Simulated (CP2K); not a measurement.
# Run report: CdTe, single-point calculation

System: CdTe (4 atoms in the cell).
Method: with the settings of its input (CP2K 2026.2).

The structure derives from a Materials Project entry. The geometry comes from this level: r2SCAN. It belongs to a series of runs on one base structure; here: REL_CUTOFF = 30.

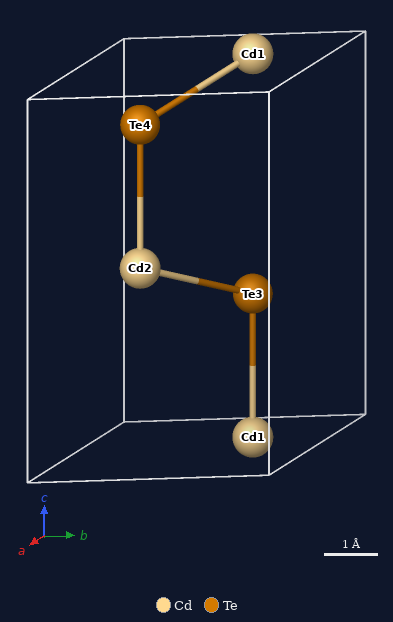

Figure 1. The input geometry (ball-and-stick view of the cell of the calculation, seen slightly off an axis; atoms are numbered from 1 in the order of the input). Near neighbours in the crystal (not all of them lie inside the picture): Cd has 4 Te at 2.84 Å; Te has 4 Cd at 2.84 Å.

### Input
```
&GLOBAL
 PROJECT run
 RUN_TYPE ENERGY_FORCE
 PRINT_LEVEL LOW
&END GLOBAL
&FORCE_EVAL
 METHOD QS
 STRESS_TENSOR ANALYTICAL
 &DFT
  BASIS_SET_FILE_NAME BASIS_MOLOPT
  POTENTIAL_FILE_NAME GTH_POTENTIALS
  &QS
   EXTRAPOLATION USE_GUESS
  &END QS
  &MGRID
   CUTOFF 350
   REL_CUTOFF 30
  &END MGRID
  &XC
   &XC_FUNCTIONAL PBE
   &END XC_FUNCTIONAL
  &END XC
  &KPOINTS
   SCHEME MONKHORST-PACK 5 5 3
   SYMMETRY F
   FULL_GRID F
  &END KPOINTS
  &SCF
   ADDED_MOS 10
   EPS_SCF 1e-6
   MAX_SCF 80
   &DIAGONALIZATION
   &END DIAGONALIZATION
   &MIXING
    METHOD BROYDEN_MIXING
    ALPHA 0.3
   &END MIXING
   &SMEAR
    METHOD FERMI_DIRAC
    ELECTRONIC_TEMPERATURE [K] 232
   &END SMEAR
   &PRINT
    &ITERATION_INFO
    &END ITERATION_INFO
   &END PRINT
  &END SCF
  &PRINT
   &BAND_STRUCTURE
    FILE_NAME bands.bs
    ADDED_MOS 6
    &KPOINT_SET
     UNITS B_VECTOR
     SPECIAL_POINT 0.00000000 0.00000000 0.00000000
     NPOINTS 0
    &END KPOINT_SET
    &KPOINT_SET
     UNITS B_VECTOR
     SPECIAL_POINT 0.50000000 0.00000000 0.00000000
     NPOINTS 0
    &END KPOINT_SET
    &KPOINT_SET
     UNITS B_VECTOR
     SPECIAL_POINT 0.33333333 0.33333333 0.00000000
     NPOINTS 0
    &END KPOINT_SET
    &KPOINT_SET
     UNITS B_VECTOR
     SPECIAL_POINT 0.00000000 0.00000000 0.50000000
     NPOINTS 0
    &END KPOINT_SET
    &KPOINT_SET
     UNITS B_VECTOR
     SPECIAL_POINT 0.50000000 0.00000000 0.50000000
     NPOINTS 0
    &END KPOINT_SET
    &KPOINT_SET
     UNITS B_VECTOR
     SPECIAL_POINT 0.33333333 0.33333333 0.50000000
     NPOINTS 0
    &END KPOINT_SET
   &END BAND_STRUCTURE
  &END PRINT
 &END DFT
 &SUBSYS
  &CELL
   A 4.63408653 0.00000000 0.00000000
   B -2.31704327 4.01323666 0.00000000
   C 0.00000000 -0.00000000 7.59629684
  &END CELL
  &COORD
   SCALED
   Cd 0.33333333 0.66666667 0.00026583
   Cd 0.66666667 0.33333333 0.50026583
   Te 0.33333333 0.66666667 0.37473417
   Te 0.66666667 0.33333333 0.87473417
  &END COORD
  &KIND Cd
   BASIS_SET DZVP-MOLOPT-SR-GTH
   POTENTIAL GTH-PBE
  &END KIND
  &KIND Te
   BASIS_SET DZVP-MOLOPT-SR-GTH
   POTENTIAL GTH-PBE
  &END KIND
 &END SUBSYS
 &PRINT
  &STRESS_TENSOR
  &END STRESS_TENSOR
  &FORCES
  &END FORCES
 &END PRINT
&END FORCE_EVAL
```

Hardware: 2 threads of INTEL XEON PLATINUM @ 2.30GHz (Emerald Rapids), 24 GiB of memory available, shared host.

Command:
```bash
cp2k.psmp -i run.inp
```

### What the program printed
```
2pwzuw

 CP2K| version string:                                       CP2K version 2026.2
 CP2K|            td4 dftd4_v4_2 s_dftd3 mctc-lib tblite sirius libvori libbqb l
 CP2K|            libvdwxc hdf5 trexio greenx
 CP2K| Input file name                                                   run.inp

 GLOBAL| Force Environment number                                              1
 GLOBAL| Cholesky decomposition library                                ScaLAPACK
 GLOBAL| Direct generalized diagonalization requested                          F
 GLOBAL| Matrix multiplication library                                 ScaLAPACK

 GENERATE|  Preliminary Number of Bonds generated:                             0
 GENERATE|  Achieved consistency in connectivity generation.

 *******************************************************************************
 *******************************************************************************
 **                                                                           **
 **     #####                         ##              ##                      **
 **    ##   ##            ##          ##              ##                      **
 **   ##     ##                       ##            ######                    **
 **   ##     ##  ##   ##  ##   #####  ##  ##   ####   ##    #####    #####    **
 **   ##     ##  ##   ##  ##  ##      ## ##   ##      ##   ##   ##  ##   ##   **
 **   ##  ## ##  ##   ##  ##  ##      ####     ###    ##   ######   ######    **
 **    ##  ###   ##   ##  ##  ##      ## ##      ##   ##   ##       ##        **
 **     #######   #####   ##   #####  ##  ##  ####    ##    #####   ##        **
 **           ##                                                    ##        **
 **                                                                           **
 **                                                ... make the atoms dance   **
 **                                                                           **
 **                      J. Chem. Phys. 152, 194103 (2020)                    **
 **                                                                           **
 *******************************************************************************

 TOTAL NUMBERS AND MAXIMUM NUMBERS

  Total number of            - Atomic kinds:                                   2
                             - Atoms:                                          4
                             - Shell sets:                                     4
                             - Shells:                                        24
                             - Primitive Cartesian functions:                 20
                             - Cartesian basis functions:                     88
                             - Spherical basis functions:                     76

  Maximum angular momentum of- Orbital basis functions:                        3
                             - Local part of the GTH pseudopotential:          0
                             - Non-local part of the GTH pseudopotential:      4

 SCF PARAMETERS         Density guess:                                    ATOMIC
                        --------------------------------------------------------
                        max_scf:                                              80
                        max_scf_history:                                       0
                        max_diis:                                              4
                        --------------------------------------------------------
                        eps_scf:                                        1.00E-06
                        eps_scf_history:                                0.00E+00
                        eps_diis:                                       1.00E-01
                        eps_eigval:                                     1.00E-05
                        --------------------------------------------------------
                        level_shift [a.u.]:                             0.000000
                        added MOs                                        10    0
                        --------------------------------------------------------
                        Mixing method:                            BROYDEN_MIXING
                                                charge density mixing in g-space
                        --------------------------------------------------------
                        Smear method:                                FERMI_DIRAC
                        Electronic temperature [K]:                        232.0
                        Electronic temperature [a.u.]:                  7.35E-04
                        Accuracy threshold:                             1.00E-10
                        --------------------------------------------------------
                        No outer SCF

 Extrapolation method: initial_guess

 Number of electrons:                                                         36
 Number of occupied orbitals:                                                 18
 Number of molecular orbitals:                                                28

 Number of orbital functions:                                                 76
 Number of independent orbital functions:                                     76

 SCF WAVEFUNCTION OPTIMIZATION

  ------------------------------------------------------------------------------
     1 NoMix/Diag. 0.30E+00    0.4     1.39292573      -108.6537640538 -1.09E+02
     2 Broy./Diag. 0.30E+00    0.6     0.05848082      -108.8207971175 -1.67E-01
     3 Broy./Diag. 0.30E+00    0.6     0.05846775      -108.6092716003  2.12E-01
     4 Broy./Diag. 0.30E+00    0.6     0.00325102      -108.5262942456  8.30E-02
     5 Broy./Diag. 0.30E+00    0.6     0.00141111      -108.5359458866 -9.65E-03
     6 Broy./Diag. 0.30E+00    0.6     0.00047867      -108.5311665960  4.78E-03
     7 Broy./Diag. 0.30E+00    0.6     0.00015418      -108.5261438951  5.02E-03
     8 Broy./Diag. 0.30E+00    0.6     0.00004358      -108.5251918269  9.52E-04
     9 Broy./Diag. 0.30E+00    0.6     0.00000876      -108.5253913630 -2.00E-04
    10 Broy./Diag. 0.30E+00    0.6     0.00000392      -108.5254557668 -6.44E-05
    11 Broy./Diag. 0.30E+00    0.6     0.00000074      -108.5254591812 -3.41E-06

  *** SCF run converged in    11 steps ***

  Electronic density on regular grids:        -35.9999999966        0.0000000034
  Core density on regular grids:               35.9999999938       -0.0000000062
  Total charge density on r-space grids:       -0.0000000028
  Total charge density g-space grids:          -0.0000000028

  Overlap energy of the core charge distribution:               0.00000000160670
  Self energy of the core charge distribution:               -183.03826489169896
  Core Hamiltonian energy:                                     55.39636486072232
  Hartree energy:                                              36.00503957567884
  Exchange-correlation energy:                                -16.88859872748755
  Electronic entropic energy:                                  -0.00000000000809
  Fermi energy:                                                 0.11701725255086

  Total energy:                                              -108.52545918118675
  Total energy (extrapolated to T->0):                       -108.52545918118270

 KPOINTS| Band Structure Calculation
 KPOINTS| Number of k-point sets                                               6
 KPOINTS| Number of added MOs/bands                                            6
 KPOINTS| Number of k-points in set    1                                       1
 KPOINTS| In units of b-vector [2pi/Bohr]
 KPOINTS| Special point     1 not specifi     0.000000     0.000000     0.000000
 KPOINTS| Time for k-point line                                            0.005
 KPOINTS| Number of k-points in set    2                                       1
 KPOINTS| In units of b-vector [2pi/Bohr]
 KPOINTS| Special point     1 not specifi     0.500000     0.000000     0.000000
 KPOINTS| Time for k-point line                                            0.004
 KPOINTS| Number of k-points in set    3                                       1
 KPOINTS| In units of b-vector [2pi/Bohr]
 KPOINTS| Special point     1 not specifi     0.333333     0.333333     0.000000
 KPOINTS| Time for k-point line                                            0.004
 KPOINTS| Number of k-points in set    4                                       1
 KPOINTS| In units of b-vector [2pi/Bohr]
 KPOINTS| Special point     1 not specifi     0.000000     0.000000     0.500000
 KPOINTS| Time for k-point line                                            0.004
 KPOINTS| Number of k-points in set    5                                       1
 KPOINTS| In units of b-vector [2pi/Bohr]
 KPOINTS| Special point     1 not specifi     0.500000     0.000000     0.500000
 KPOINTS| Time for k-point line                                            0.004
 KPOINTS| Number of k-points in set    6                                       1
 KPOINTS| In units of b-vector [2pi/Bohr]
 KPOINTS| Special point     1 not specifi     0.333333     0.333333     0.500000
 KPOINTS| Time for k-point line                                            0.004

 ENERGY| Total FORCE_EVAL ( QS ) energy [hartree]           -108.525459580912880

 FORCES| Atomic forces [hartree/bohr]
 FORCES|   Atom     x               y               z               |f|
 FORCES|      1 -1.08204423E-05  6.24976542E-06  1.37794342E-04   1.38359757E-04
 FORCES|      2  1.08222539E-05 -6.24610103E-06  1.37793885E-04   1.38359278E-04
 FORCES|      3 -1.02700330E-06  5.92673245E-07 -1.76037033E-04   1.76041027E-04
 FORCES|      4  1.02739674E-06 -5.92518221E-07 -1.76035611E-04   1.76039606E-04
 FORCES| Sum     2.20505383E-09  3.81941260E-09 -7.64844172E-05
 FORCES| Total atomic force                                       7.64844173E-05

 STRESS| Analytical stress tensor [bar]
 STRESS|                        x                   y                   z
 STRESS|      x        1.63717286558E+04  -2.67885409483E+01   6.65217503865E-05
 STRESS|      y       -2.67885409483E+01   1.63407993375E+04  -3.93311397268E-04
 STRESS|      z        6.65217503865E-05  -3.93311397268E-04   1.63276290368E+04
 STRESS| 1/3 Trace                                             1.63467190100E+04
 STRESS| Determinant                                           4.36807206407E+12

 STRESS| Eigenvectors and eigenvalues of the analytical stress tensor [bar]
 STRESS|                        1                   2                   3
 STRESS| Eigenvalues   1.63253321100E+04   1.63276290368E+04   1.63871958833E+04
 STRESS|      x           0.500020752263     -0.000070604288      0.866013419250
 STRESS|      y           0.866013411791     -0.000113746414     -0.500020757230
 STRESS|      z           0.000133809530      0.999999991038      0.000004268693
```

### Key numbers

- outcome: converged
- space group (tolerance 0.01 Å): P6₃mc (186)
- electrons treated: 36
- free energy: −2953.1282 eV
- band gap: 0.75 eV
- pressure: 1.63 GPa
- largest force (length of the vector): 0.009 eV/Å
- wall time: 9.5 s (CPU time 18 s)
- peak memory: 0.39 GiB

### Notes

Settings noted for this run: REL_CUTOFF = 30.
